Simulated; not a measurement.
System: Pt (space group Fm-3m).

Method: plane-wave DFT, no spin polarisation; energies at scaled volumes of the given cell, shape and fractions fixed, counted from the fit's minimum, third-order Birch-Murnaghan fit. All runs: no spin polarisation.

| setting | value |
| --- | --- |
| k mesh | 12×12×12 |
| occupations | Fermi–Dirac |
| smearing width | 0.05 eV |
| potentials | built-in PAW |

Settings that differ: r2SCAN: density cutoff 2000 eV, wave cutoff 500 eV; LDA: density cutoff 1680 eV, wave cutoff 420 eV; PBE: density cutoff 1680 eV, wave cutoff 420 eV.

Predict the energy against volume, with one curve for each functional. The cases: r2SCAN; LDA; PBE.

The fitted equilibrium volumes, smallest first, are LDA 14.768, r2SCAN 15.302, PBE 15.654 Å³/atom. The fitted bulk moduli, smallest first, are PBE 248.6, r2SCAN 271.3, LDA 305.7 GPa.

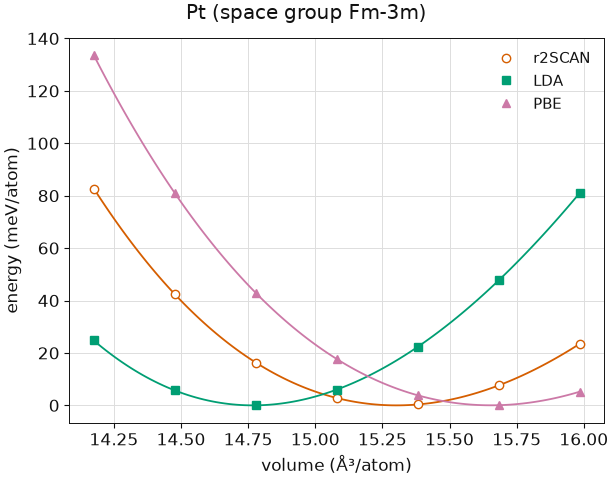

Note: spin-orbit coupling left out, heavy elements.

Time and hardware: 24 timed runs behind this took 0.6 to 11 s of wall time each (median 0.82 s), on 2 threads of Arm Neoverse V1. The hosts were shared with other jobs. The program was a development build.
